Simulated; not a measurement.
**Field-gradient calculation of ZnCr₂Se₄ (part 1 of 3)**

ZnCr₂Se₄ (14 atoms in the cell), computed with DFT, LDA, plane-wave PAW, default files, scalar-relativistic, frozen cores, spin-polarised.

It belongs to a series of runs on one base structure; here: functional LDA at the relaxed positions. Figures and captions count atoms from 1; the log counts them from 0 in places.

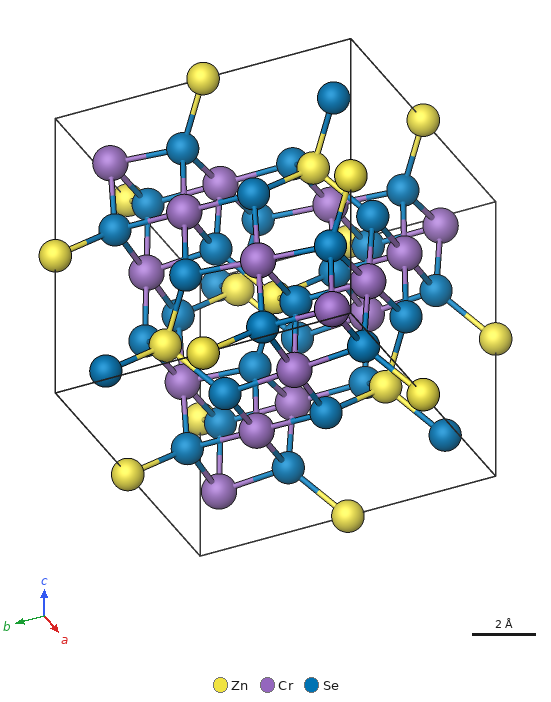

The structure as given in the input (ball-and-stick view of the cell 4 times as large as that of the calculation, set on its symmetry axes, seen at an oblique angle).

Input:
```yaml
crystal:
  lattice:
    - [0.0, 5.2708579635, 5.2708579635]
    - [5.2708579635, 0.0, 5.2708579635]
    - [5.2708579635, 5.2708579635, 0.0]
  atoms:
    - { symbol: Zn, position: [0.5, 0.5, 0.5] }
    - { symbol: Zn, position: [0.75, 0.75, 0.75] }
    - { symbol: Cr, position: [0.125, 0.125, 0.125], spin: 3.0 }
    - { symbol: Cr, position: [0.625, 0.125, 0.125], spin: 3.0 }
    - { symbol: Cr, position: [0.125, 0.625, 0.125], spin: 3.0 }
    - { symbol: Cr, position: [0.125, 0.125, 0.625], spin: 3.0 }
    - { symbol: Se, position: [0.3646399851, 0.9060800448, 0.3646399851] }
    - { symbol: Se, position: [0.8853600149, 0.8853600149, 0.3439199552] }
    - { symbol: Se, position: [0.3439199552, 0.8853600149, 0.8853600149] }
    - { symbol: Se, position: [0.8853600149, 0.8853600149, 0.8853600149] }
    - { symbol: Se, position: [0.9060800448, 0.3646399851, 0.3646399851] }
    - { symbol: Se, position: [0.3646399851, 0.3646399851, 0.3646399851] }
    - { symbol: Se, position: [0.3646399851, 0.3646399851, 0.9060800448] }
    - { symbol: Se, position: [0.8853600149, 0.3439199552, 0.8853600149] }
magnetization:
  spin_polarized: true
kpoints:
  mp_grid: { grid: [8, 8, 8] }
scf:
  occupations: { method: fermi_dirac, width: 0.05 }
hamiltonian:
  xc: lda
  pseudopotentials: { kind: paw, frozen_core: stored }
output:
  forces: true
  stress: true
  populations: true
  efg: { quadrupole_moments_barn: { Zn: 0.122, Cr: -0.15 } }
  write_density: true
  write_potential: true
  elf: true
  volumetric_format: npy
```

Launched with:
```bash
dft run input.yaml --threads 4 --pin off --max-ram 8192MiB --backend cpu --events-out ev --progress --plain --runs-dir out
```

What the program printed:
```
Warning: [file] the record states the generating functional pbe (its physics header spells it `PBE`), which answers neither for hamiltonian.xc's functional nor for the lda family's, and the run keeps its frozen core as the file was made (hamiltonian.pseudopotentials.frozen_core says where one is remade) — results may be inconsistent (PPs are generated against a specific XC)
Warning: [file] the record states the generating functional pbe (its physics header spells it `PBE`), which answers neither for hamiltonian.xc's functional nor for the lda family's, and the run keeps its frozen core as the file was made (hamiltonian.pseudopotentials.frozen_core says where one is remade) — results may be inconsistent (PPs are generated against a specific XC)
Warning: [file] the record states the generating functional pbe (its physics header spells it `PBE`), which answers neither for hamiltonian.xc's functional nor for the lda family's, and the run keeps its frozen core as the file was made (hamiltonian.pseudopotentials.frozen_core says where one is remade) — results may be inconsistent (PPs are generated against a specific XC)
Engine: dft, x86_64-unknown-linux-gnu
Pseudopotentials: kind: paw
Pseudopotential: Zn, paw, valence charge 12, recommended cutoff 420 eV (normal), Zn.paw
Pseudopotential: Cr, paw, valence charge 14, recommended cutoff 420 eV (normal), Cr.paw
Pseudopotential: Se, paw, valence charge 16, recommended cutoff 420 eV (normal), Se.paw
Functional definition: SPW92
  exchange = slater_x
  correlation = pw_c
Crystal: 14 atoms, lattice volume = 292.869 Å³
Basis set: ecut = 420 eV, 5769 PW (Γ)
Bands: 132, of which v1, the nominal top of the filled ones, is band 104 counted from 1 (103 counted from 0)
Symmetry: 48 space group operations
Space group: Fd-3m (ITA 227), of the structure as read, at distance tolerance 6.6e-5 Å
Magnetic group: BNS 227.128 (UNI 1630), of the structure as read, at distance tolerance 6.6e-5 Å
k-points: 29 of 512
Non-local potential: Zn, projectors of the file, l = 0: 2, l = 1: 2, l = 2: 3, l = 3: 1
Non-local potential: Cr, projectors of the file, l = 0: 3, l = 1: 2, l = 2: 3, l = 3: 1
Non-local potential: Se, projectors of the file, l = 0: 2, l = 1: 2, l = 2: 3, l = 3: 1
PAW form: soft (Blöchl's): semilocal exchange-correlation on the pseudo side does not see the compensation charge
PAW frozen core: Zn, as the file was generated: the input asks for it (`frozen_core: stored`)
PAW frozen core: Cr, as the file was generated: the input asks for it (`frozen_core: stored`)
PAW frozen core: Se, as the file was generated: the input asks for it (`frozen_core: stored`)
PAW one-centre angular grid: Zn, 590 points (default); XC on 64 Gauss nodes
PAW one-centre angular grid: Cr, 590 points (default); XC on 64 Gauss nodes
PAW one-centre angular grid: Se, 590 points (default); XC on 64 Gauss nodes
Initial density: superposition of atomic densities (chi_scale 0.1, normalization cell, long waves kept (reshape's long-wave potential 0.01 eV rms))
Starting moments: Σ|m| = 12 μB on 4 of 14 sites
Initial wavefunctions: pseudopotential atomic-orbital guess
Functional: x = slater, c = lda
SCF iter   1: F=—  HF=-62860.022049 eV  |F-HF|=—  |Δ(HF+E_count)|=         —  Δρ=3.65e-2 (↑3.65e-2 ↓2.39e-2)  dr2=8.75e0  dr2_m=1.13e0  M=11.923 μB ∫|m|=12.935 μB  β_m=0.30  ethr=3.10e-3  ⟨swp⟩=5.8  Hψ=26469  notcnv=0  defer=23
Mixer restart at iter 1: flushing history
preconditioner: auto → Kerker (q_TF=auto, 2.577 Å⁻¹)  [metal: Δε(μ)=0.027 eV  Ē_g=9.336 eV  σ=0.050 eV  W_gap=0.13  n_scr=64 (ndim 8)  ℏωp=21.3 eV  f_vac=0.034  D(μ)=1.14/eV (n_scr^D=0)]
spin=Collinear: Kerker preconditioning applied to the charge; magnetization (m = ρ↑ − ρ↓) channel mixes plain (no charge-response kernel on spin).
SCF iter   2: F=—  HF=-62858.483404 eV  |F-HF|=—  |Δ(HF+E_count)|=    1.54e0  Δρ=2.30e-2 (↑2.30e-2 ↓1.79e-2)  dr2=4.29e0  dr2_m=5.29e-1  M=11.931 μB ∫|m|=13.010 μB  β_m=0.56  ethr=3.10e-3  ⟨swp⟩=2.0  Hψ=9523  notcnv=0  defer=884
SCF iter   3: F=—  HF=-62857.142976 eV  |F-HF|=—  |Δ(HF+E_count)|=    1.34e0  Δρ=7.28e-3 (↑7.28e-3 ↓6.66e-3)  dr2=6.88e-1  dr2_m=5.07e-2  M=11.950 μB ∫|m|=13.310 μB  β_m=0.59  ethr=2.06e-3  ⟨swp⟩=2.2  Hψ=9809  notcnv=0  defer=884
SCF iter   4: F=—  HF=-62857.027522 eV  |F-HF|=—  |Δ(HF+E_count)|=   1.15e-1  Δρ=3.31e-3 (↑3.20e-3 ↓3.31e-3)  dr2=1.53e-1  dr2_m=1.50e-3  M=11.952 μB ∫|m|=13.390 μB  β_m=0.69  ethr=3.31e-4  ⟨swp⟩=2.1  Hψ=11799  notcnv=0  defer=973
SCF iter   5: F=—  HF=-62857.016581 eV  |F-HF|=—  |Δ(HF+E_count)|=         —  Δρ=1.77e-3 (↑1.77e-3 ↓1.47e-3)  dr2=4.60e-2  dr2_m=2.15e-4  M=11.949 μB ∫|m|=13.389 μB  β_m=0.69  ethr=7.37e-5  ⟨swp⟩=2.0  Hψ=10627  notcnv=0  defer=973
Mixer restart at iter 5: flushing history
SCF iter   6: F=—  HF=-62857.012811 eV  |F-HF|=—  |Δ(HF+E_count)|=   3.77e-3  Δρ=1.71e-3 (↑1.71e-3 ↓1.29e-3)  dr2=3.04e-2  dr2_m=7.33e-4  M=11.952 μB ∫|m|=13.422 μB  β_m=0.58  ethr=2.21e-5  ⟨swp⟩=2.0  Hψ=12834  notcnv=0  defer=970
SCF iter   7: F=—  HF=-62857.006888 eV  |F-HF|=—  |Δ(HF+E_count)|=   5.92e-3  Δρ=6.06e-4 (↑6.06e-4 ↓5.80e-4)  dr2=1.31e-2  dr2_m=6.29e-5  M=11.950 μB ∫|m|=13.412 μB  β_m=0.79  ethr=1.46e-5  ⟨swp⟩=2.0  Hψ=10603  notcnv=0  defer=968
SCF iter   8: F=—  HF=-62857.006913 eV  |F-HF|=—  |Δ(HF+E_count)|=   2.55e-5  Δρ=6.43e-4 (↑6.43e-4 ↓4.04e-4)  dr2=3.42e-3  dr2_m=1.54e-4  M=11.948 μB ∫|m|=13.403 μB  β_m=0.67  ethr=6.32e-6  ⟨swp⟩=2.0  Hψ=11097  notcnv=0  defer=970
SCF iter   9: F=—  HF=-62857.005918 eV  |F-HF|=—  |Δ(HF+E_count)|=   9.95e-4  Δρ=1.62e-4 (↑1.38e-4 ↓1.62e-4)  dr2=8.10e-4  dr2_m=6.94e-6  M=11.948 μB ∫|m|=13.409 μB  β_m=0.77  ethr=1.64e-6  ⟨swp⟩=2.0  Hψ=10553  notcnv=0  defer=970
SCF iter  10: F=—  HF=-62857.005828 eV  |F-HF|=—  |Δ(HF+E_count)|=   9.03e-5  Δρ=1.75e-4 (↑1.75e-4 ↓8.47e-5)  dr2=1.52e-4  dr2_m=6.51e-6  M=11.948 μB ∫|m|=13.405 μB  β_m=0.89  ethr=3.89e-7  ⟨swp⟩=2.0  Hψ=10395  notcnv=0  defer=970
SCF iter  11: F=—  HF=-62857.005920 eV  |F-HF|=—  |Δ(HF+E_count)|=   9.22e-5  Δρ=4.06e-5 (↑4.06e-5 ↓3.64e-5)  dr2=2.22e-5  dr2_m=3.70e-8  M=11.948 μB ∫|m|=13.407 μB  β_m=0.76  ethr=7.28e-8  ⟨swp⟩=2.0  Hψ=11107  notcnv=0  defer=970
SCF iter  12: F=—  HF=-62857.005916 eV  |F-HF|=—  |Δ(HF+E_count)|=   4.54e-6  Δρ=1.22e-5 (↑1.22e-5 ↓1.22e-5)  dr2=2.30e-6  dr2_m=1.69e-8  M=11.948 μB ∫|m|=13.408 μB  β_m=0.88  ethr=1.07e-8  ⟨swp⟩=2.0  Hψ=13459  notcnv=0  defer=970
SCF iter  13: F=—  HF=-62857.005917 eV  |F-HF|=—  |Δ(HF+E_count)|=   9.90e-7  Δρ=4.09e-6 (↑4.09e-6 ↓3.25e-6)  dr2=1.78e-7  dr2_m=1.67e-9  M=11.948 μB ∫|m|=13.408 μB  β_m=0.94  ethr=1.10e-9  ⟨swp⟩=2.0  Hψ=9393  notcnv=0  defer=970
SCF iter  14: F=—  HF=-62857.005917 eV  |F-HF|=—  |Δ(HF+E_count)|=   1.07e-7  Δρ=1.24e-6 (↑1.14e-6 ↓1.24e-6)  dr2=2.21e-8  dr2_m=6.27e-11  M=11.948 μB ∫|m|=13.408 μB  β_m=0.97  ethr=8.57e-11  ⟨swp⟩=2.0  Hψ=9265  notcnv=0  defer=970
SCF iter  15: F=-62857.005917 eV  HF=-62857.005917 eV  |F-HF|=4.78e-9  |Δ(HF+E_count)|=   5.48e-9  Δρ=8.32e-7 (↑8.32e-7 ↓5.46e-7)  dr2=5.75e-9  dr2_m=8.60e-11  M=11.948 μB ∫|m|=13.408 μB  ethr=1.06e-11  ⟨swp⟩=11.3  Hψ=47469  notcnv=0
SCF 1 converged in 15 iterations: F = -62857.005917 eV  dr2 = 5.75e-9
  greatest PAW one-centre occupation: 1.000 electrons in one spin orbital (limit 2), on the Cr atom at site 5 (counted from 0), in its partial waves of l = 0
```

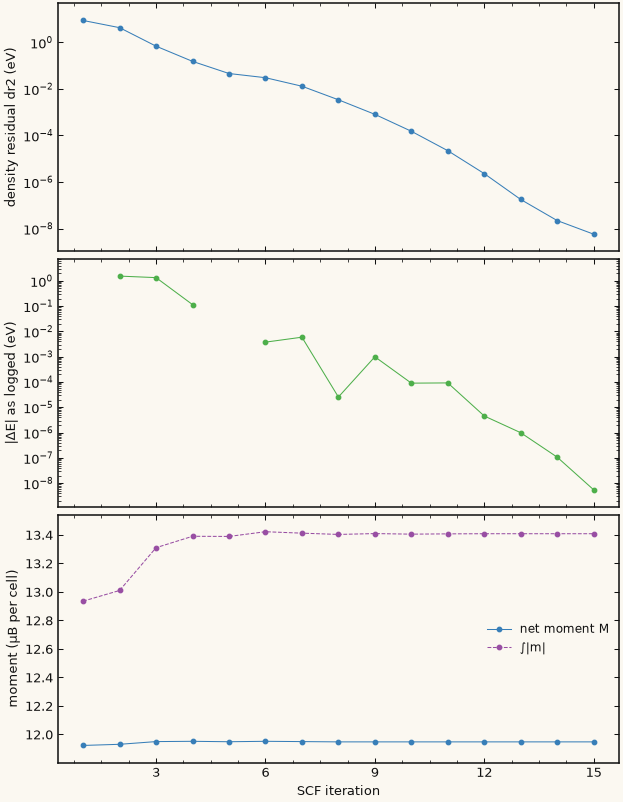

Convergence of the self-consistent field: density residual dr2, size of the energy change and magnetic moment against the SCF iteration. The residual falls at every step. The net moment stays at 11.9 μB per cell.

```
SCF converged after 15 iterations
Magnetization: 11.9483 μB (109.9741 up, 98.0259 down)
Absolute magnetization: 13.3676 μB (∫|ρ↑−ρ↓|, with the PAW one-centre terms)
Spin contamination: 0.3240 ħ² per cell (⟨S²⟩ above its minimum at these occupations)
Per-site moments (μB) at R_I (Å): [(0.014896481349485131, 1.01949777598074), (0.014896481349484894, 1.0194977759807395), (2.7791402066314124, 1.0440101368915855), (2.77914020663141, 1.0440101368915853), (2.779140206631411, 1.0440101368915853), (2.779140206631412, 1.0440101368915853), (-0.05839698774090586, 1.01949777598074), (-0.05839698774090546, 1.0194977759807404), (-0.05839698774090531, 1.0194977759807404), (-0.05839698774090559, 1.0194977759807395), (-0.05839698774090552, 1.01949777598074), (-0.05839698774090531, 1.01949777598074), (-0.0583969877409056, 1.01949777598074), (-0.0583969877409058, 1.0194977759807404)]
Free energy (F): -62857.005917 eV
Harris-Foulkes:  -62857.005917 eV  (|F-HF|=4.78e-9)
Internal energy: -62856.998408 eV  (E = F + TS)
E sigma→0 (E₀):  -62857.002162 eV
Entropy (-TS):   -0.007509 eV (-0.536 meV/atom)
Fermi energy:    9.173659 eV
--- Per-component energies (eV) ---
  E_band       = -3994.769970
  E_kinetic    = 2583.941772
  E_local      = -30389.297270  (includes V_loc(G=0)·N_el)
  E_nonlocal   = -3207.759089
  E_hartree    = 14344.471282
  E_xc         = -1649.852455
  E_vxc        = -1600.391386  (∫ρ·V_xc dr)
  E_paw        = -22705.236033  (= ΣΔE_a)
  E_vpaw       = -70.208381  (= ΣTr[D̂ρ^β])
  E_aug_tail   = -0.004069  (compensation charges beyond the density's cutoff)
  E_ewald      = -21833.262546
  E_smearing   = -0.007509  (= −TS)
  E_closure    = -0.000000  (closes the sum)
  Σ components = -62857.005917   (vs F -62857.005917, Δ=0.00e0)
--- Forces (eV/Å), atoms counted from 1 ---
  atom   1  Zn     0.00000000     0.00000000    -0.00000000
  atom   2  Zn     0.00000000    -0.00000000     0.00000000
  atom   3  Cr    -0.00000000     0.00000000     0.00000000
  atom   4  Cr    -0.00000000     0.00000000     0.00000000
  atom   5  Cr    -0.00000000     0.00000000    -0.00000000
  atom   6  Cr    -0.00000000     0.00000000     0.00000000
  atom   7  Se     0.10875384    -0.10875384     0.10875384
  atom   8  Se    -0.10875384    -0.10875384     0.10875384
  atom   9  Se     0.10875384    -0.10875384    -0.10875384
  atom  10  Se     0.10875384     0.10875384     0.10875384
  atom  11  Se    -0.10875384     0.10875384     0.10875384
  atom  12  Se    -0.10875384    -0.10875384    -0.10875384
  atom  13  Se     0.10875384     0.10875384    -0.10875384
  atom  14  Se    -0.10875384     0.10875384    -0.10875384
  max |Σ_I F_I| component: 1.39e-16 eV/Å
--- Stress (GPa, compression-positive) ---
       -5.590714      -0.000000      -0.000000
        0.000000      -5.590714      -0.000000
        0.000000       0.000000      -5.590714
  P = ⅓ Tr σ = -5.5907 GPa (-55.907 kbar)
```

Timing: the run behind this (14 atoms in its input) took 53 s on 4 threads of Intel Xeon Platinum 8375C (Ice Lake), with a peak memory of 2.1 GiB. The host was shared, so the time is rough. The program was a development build.
